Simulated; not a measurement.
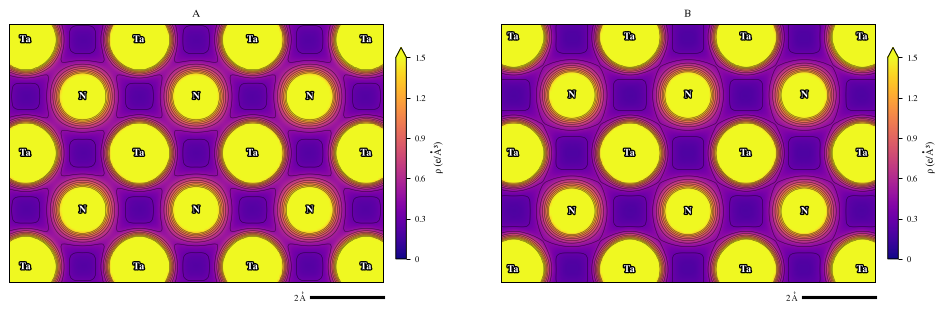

TaN. The valence electron density of two cells that differ in size, on the (110) plane of each (indices in the axes of the calculation cell), at one length scale and on one colour scale: B has 11.4 Å³ an atom and A 10.6.

Space group I4/mmm.

Theory: DFT PBE, scalar-relativistic, plane waves, PAW.

The density is the valence pseudo-density of a PAW calculation; it isn't the true density close to the nuclei.

The larger cell:

```cif
data_structure
_symmetry_space_group_name_H-M 'P 1'
_symmetry_Int_Tables_number 1
_cell_length_a 3.1595
_cell_length_b 3.1595
_cell_length_c 3.2356
_cell_angle_alpha 59.200
_cell_angle_beta 59.200
_cell_angle_gamma 61.600
_cell_volume 22.81
loop_
_atom_site_label
_atom_site_type_symbol
_atom_site_fract_x
_atom_site_fract_y
_atom_site_fract_z
_atom_site_occupancy
Ta1 Ta 0.50000 0.50000 0.50000 1
N1 N 0.00000 0.00000 0.00000 1
```

The smaller cell: a = 3.083 Å, b = 3.083 Å, c = 3.159 Å, α = 59.18°, β = 59.18°, γ = 61.64°.

**What does the compression do to the bonding and the properties?**

From the larger cell to the smaller, one Ta–N contact goes from 2.29 to 2.23 Å, and the density at its midpoint from 0.45 to 0.5 e/Å³; the pressure goes from −15 to 8 GPa.

Time and hardware: of two timed runs behind this (PBE single point; inputs of 2 atoms), the shorter took 15 s of wall time and the longer 22 s, on one thread of Intel Xeon Platinum 8259CL (Skylake/Cascade Lake). Launch command: `dft run input.yaml --threads 1 --pin off --max-ram 2560MiB --backend cpu --events-out ev --progress --plain --runs-dir out`. The hosts were shared with other jobs. The program was a development build.
